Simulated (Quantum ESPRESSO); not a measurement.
**Run report: Al, geometry relaxation**

Al (P-1, 2 atoms in the cell), computed with Kohn-Sham DFT of a periodic cell, PBE with D3(BJ), PseudoDojo 0.4.1 SR PBE standard, no spin polarisation (Quantum ESPRESSO 7.5).

The structure derives from a Materials Project entry.

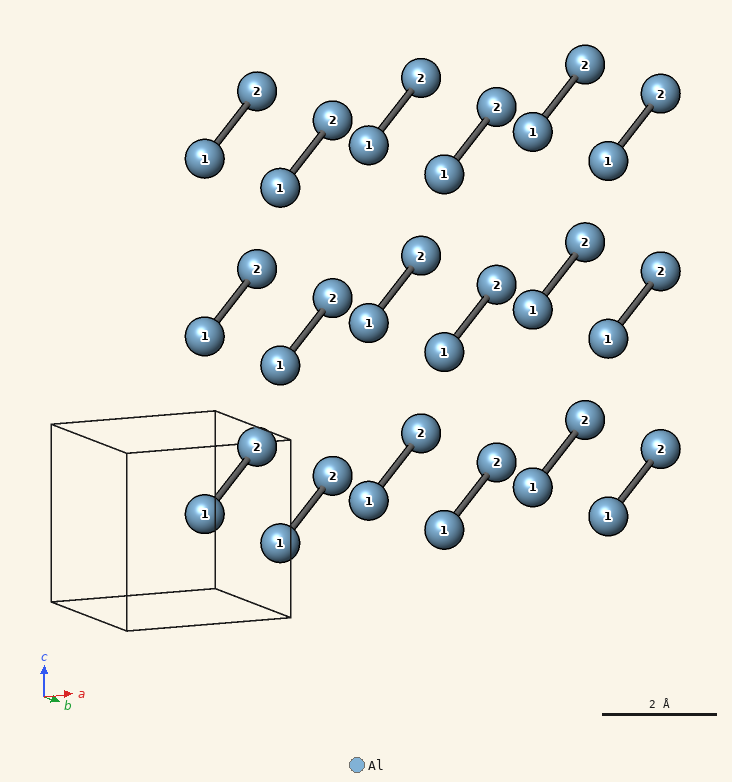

Figure 1. The starting structure (ball-and-stick view of the cell of the calculation, repeated 3 × 2 × 3, seen at an oblique angle; atoms are numbered from 1 in the order of the input). An atom can appear more than once, as a periodic image. Near neighbours in the periodic cell (some may lie outside the picture): Al has 1 Al at 1.86 Å.

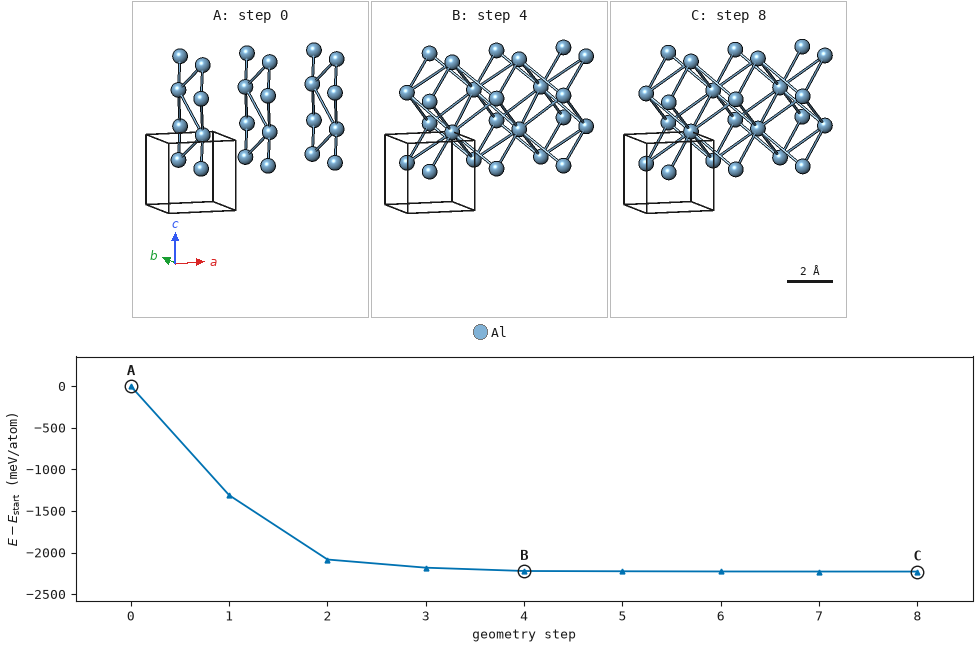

Figure 2. Frames of the relaxation (ball-and-stick view of the cell of the calculation, repeated 3 × 2 × 2, seen slightly off an axis) above the curves, on which the letters mark them (steps are counted from 0).

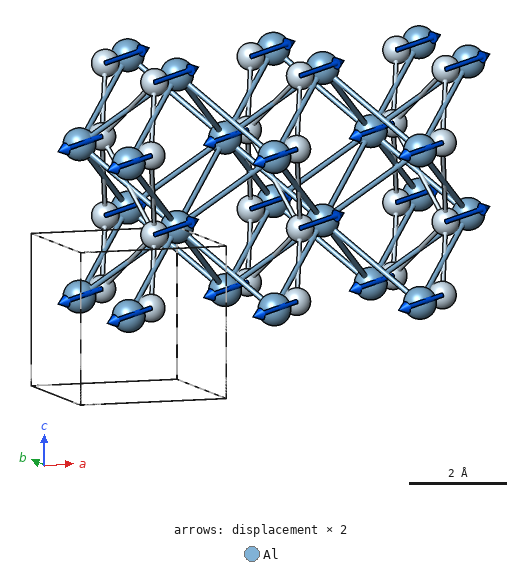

Figure 3. Start (faint) and end (solid) with the displacements as blue arrows, magnified 2 times (ball-and-stick view of the cell of the calculation, repeated 3 × 2 × 2, seen slightly off an axis). After 8 geometry steps the energy has fallen by 2228 meV per atom. Largest force component: 8.7 eV/Å at the start, 0.014 eV/Å at the end. The largest moves, 0.61 Å, are those of Al1 and Al2. The lattice vectors keep their values. Distances before and after: Al1–Al2 3.830 → 2.759 Å. New bonds form: Al1–Al2 (3.64 → 2.76 Å), Al1–Al2 (3.83 → 2.76 Å). Among the angles that change: Al2–Al1–Al2 154.4° → 109.5°, Al2–Al1–Al2 147.4° → 109.5°, Al2–Al1–Al2 102.2° → 70.6°. The space group (tolerance 0.01 Å) goes from P-1 (No. 2) to Im-3m (No. 229). (Atoms are counted from 1 in the order of the input.)

The input and output of the run follow.

Input:
```python
import numpy as np
from ase.calculators.espresso import Espresso, EspressoProfile
from ase.io import read

atoms = read('POSCAR')

input_data = {
    'control': {'calculation': 'scf', 'prefix': 'pwscf', 'outdir': './tmp', 'tprnfor': True, 'tstress': True, 'disk_io': 'low'},
    'system': {'ecutwfc': 40.0, 'nbnd': 8, 'occupations': 'smearing', 'smearing': 'gaussian', 'degauss': 0.00183747, 'vdw_corr': 'grimme-d3', 'dftd3_version': 4},
    'electrons': {'conv_thr': 4e-10, 'electron_maxstep': 120, 'mixing_beta': 0.2},
}
pseudopotentials = {'Al': 'Al.upf'}
profile = EspressoProfile(command='pw.x', pseudo_dir='pseudo')
dft = Espresso(profile=profile, input_data=input_data, pseudopotentials=pseudopotentials, kpts=(8, 8, 8), koffset=(0, 0, 0))
atoms.calc = dft

from ase.optimize import BFGSLineSearch
done = BFGSLineSearch(atoms, trajectory='opt.traj').run(fmax=0.02, steps=30)
print('converged', done)
print(f'energy {atoms.get_potential_energy():.8f} eV')
print('forces (eV/A)')
print(np.round(atoms.get_forces(), 6))
print('stress (eV/A^3, Voigt)')
print(np.round(atoms.get_stress(), 8))
print(f'Fermi level {dft.get_fermi_level():.4f} eV')
```

File POSCAR:
```
Al
1.0
    0.0000000000     -3.1824373800      0.0000000000
   -3.1824373800      0.0000000000      0.0000000000
    0.0000000000      0.0000000000     -3.1824373800
Al
2
Direct
    0.6754911700      0.5651724500      0.5358184800
    0.8245088300      0.9348275500      0.9641815200
```

Launch command:
```bash
OMP_NUM_THREADS=1 python run.py
```

Output:
```
Step[ FC]          Energy          fmax
BFGSLineSearch:    0[  0]     -122.076729      11.8842
BFGSLineSearch:    1[  1]     -124.697304       3.5536
BFGSLineSearch:    2[  3]     -126.243128       1.8150
BFGSLineSearch:    3[  4]     -126.439557       0.9523
BFGSLineSearch:    4[  5]     -126.519189       0.3447
BFGSLineSearch:    5[  6]     -126.525651       0.2365
BFGSLineSearch:    6[  8]     -126.530447       0.1289
BFGSLineSearch:    7[  9]     -126.532053       0.0684
BFGSLineSearch:    8[ 10]     -126.532647       0.0167
converged True
energy -126.53264681 eV
forces (eV/A)
[[ 0.014431 -0.001981  0.008094]
 [-0.014431  0.001981 -0.008094]]
stress (eV/A^3, Voigt)
[-6.03138e-03 -6.03413e-03 -6.03321e-03  9.20000e-07 -5.51000e-06
  9.20000e-07]
Fermi level 8.3103 eV
```

Trajectory as extended XYZ (Å, eV, eV/Å), 9 frames, from step=0 to step=8:
```
2
Lattice="0.0000 -3.1824 0.0000 -3.1824 0.0000 0.0000 0.0000 0.0000 -3.1824" Properties=species:S:1:pos:R:3:forces:R:3 step=0 energy=-122.07673
Al   -1.7986   -2.1497   -1.7052    8.6668   4.7198   6.6214
Al   -2.9750   -2.6239   -3.0684   -8.6668  -4.7198  -6.6214
2
Lattice="0.0000 -3.1824 0.0000 -3.1824 0.0000 0.0000 0.0000 0.0000 -3.1824" Properties=species:S:1:pos:R:3:forces:R:3 step=1 energy=-124.69730
Al   -1.6528   -2.0703   -1.5938    1.8793   3.0149   0.0828
Al   -3.1209   -2.7034   -3.1799   -1.8793  -3.0149  -0.0828
2
Lattice="0.0000 -3.1824 0.0000 -3.1824 0.0000 0.0000 0.0000 0.0000 -3.1824" Properties=species:S:1:pos:R:3:forces:R:3 step=2 energy=-126.24313
Al   -1.5389   -1.7056   -1.7123   -0.6469   1.1785   1.2194
Al   -3.2348   -3.0680   -3.0613    0.6469  -1.1785  -1.2194
2
Lattice="0.0000 -3.1824 0.0000 -3.1824 0.0000 0.0000 0.0000 0.0000 -3.1824" Properties=species:S:1:pos:R:3:forces:R:3 step=3 energy=-126.43956
Al   -1.5929   -1.5191   -1.6645    0.0173  -0.6706   0.6759
Al   -3.1808   -3.2546   -3.1092   -0.0173   0.6706  -0.6759
2
Lattice="0.0000 -3.1824 0.0000 -3.1824 0.0000 0.0000 0.0000 0.0000 -3.1824" Properties=species:S:1:pos:R:3:forces:R:3 step=4 energy=-126.51919
Al   -1.6105   -1.5869   -1.6276    0.1483  -0.0363   0.3091
Al   -3.1632   -3.1867   -3.1461   -0.1483   0.0363  -0.3091
2
Lattice="0.0000 -3.1824 0.0000 -3.1824 0.0000 0.0000 0.0000 0.0000 -3.1824" Properties=species:S:1:pos:R:3:forces:R:3 step=5 energy=-126.52565
Al   -1.6137   -1.5947   -1.6115    0.1755   0.0301   0.1557
Al   -3.1600   -3.1789   -3.1622   -0.1755  -0.0301  -0.1557
2
Lattice="0.0000 -3.1824 0.0000 -3.1824 0.0000 0.0000 0.0000 0.0000 -3.1824" Properties=species:S:1:pos:R:3:forces:R:3 step=6 energy=-126.53045
Al   -1.6030   -1.5981   -1.5810    0.0875   0.0543  -0.0774
Al   -3.1707   -3.1756   -3.1927   -0.0875  -0.0543   0.0774
2
Lattice="0.0000 -3.1824 0.0000 -3.1824 0.0000 0.0000 0.0000 0.0000 -3.1824" Properties=species:S:1:pos:R:3:forces:R:3 step=7 energy=-126.53205
Al   -1.5994   -1.5941   -1.5888    0.0614   0.0231  -0.0195
Al   -3.1743   -3.1796   -3.1849   -0.0614  -0.0231   0.0195
2
Lattice="0.0000 -3.1824 0.0000 -3.1824 0.0000 0.0000 0.0000 0.0000 -3.1824" Properties=species:S:1:pos:R:3:forces:R:3 step=8 energy=-126.53265
Al   -1.5930   -1.5910   -1.5922    0.0144  -0.0020   0.0081
Al   -3.1806   -3.1827   -3.1814   -0.0144   0.0020  -0.0081
```

Key numbers:

- outcome: converged
- space group (tolerance 0.01 Å): P-1 (2) → Im-3m (229)
- electrons treated: 6
- free energy: −126.5327 eV
- Fermi energy: 8.310 eV
- gap on the k-point mesh: none (metallic)
- pressure: 0.97 GPa
- final volume: 32.23 Å³
- largest force (length of the vector) at the end: 0.017 eV/Å
- final cell: a = 3.182 Å, b = 3.182 Å, c = 3.182 Å, α = 90.00°, β = 90.00°, γ = 90.00°
- hardware: 1 thread of Intel Xeon @ 2.50GHz (Skylake/Cascade Lake), 16 GiB of memory available, shared host
- wall time: 9.3 min
- peak memory: 0.08 GiB

Notes:

Settings chosen away from the usual ones: mixing_beta set to 0.2; smearing set to gaussian (from cold); width set to 0.025 (from 0.2).
